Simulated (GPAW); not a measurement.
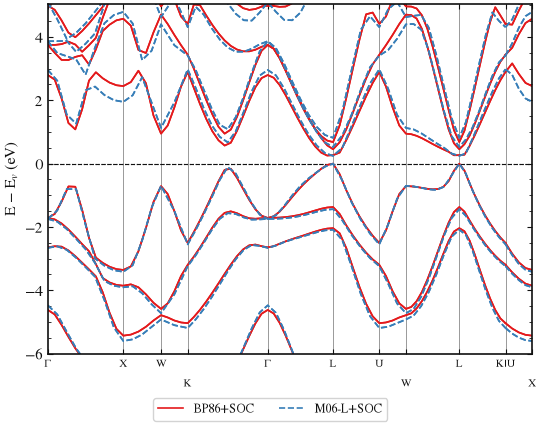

Band structures of rocksalt SnTe, space group Fm-3m (No. 225), 2 atoms in the primitive cell (cubic a = 6.302 Å), by two methods on the same cell. Each is counted from its own valence-band top.

What changes from one method to the other?

The gap hardly changes: BP86+SOC gives a gap of 0.26 eV along the path and M06-L+SOC gives a gap of 0.24 eV along the path.

Settings. BP86+SOC: PAW data sets generated in the run's folder for this functional, spin-orbit coupling, no magnetisation, 6×6×6 k mesh, 600 eV cutoff, Fermi-Dirac smearing of 0.05 eV (GPAW). M06-L+SOC: GPAW PAW data sets (gpaw-data 1.2.1), spin-orbit coupling, no magnetisation, 6×6×6 k mesh, 600 eV cutoff, Fermi-Dirac smearing of 0.05 eV (GPAW 26.7.0).

The cell is at 3 GPa in BP86+SOC and 5 GPa in M06-L+SOC. Spin-orbit coupling was added after a scalar SCF, so levels and gaps hold it while energy, forces, pressure and moments don't. This program's spin-orbit splittings come out too wide for heavy elements. With spin-orbit coupling, semilocal functionals often invert the band edges at L; the gap is given by its size, and a larger one can be an inverted one. LDA, GGA and most meta-GGA functionals understate gaps. M06-L+SOC: the PAW data sets were made with another functional.

Wall times with 2 atoms in the input: BP86 band structure, 80 s; M06-L band structure, 4.7 min. They ran on one thread of Arm Neoverse V1. This isn't a like-for-like benchmark. The hosts were shared with other jobs.
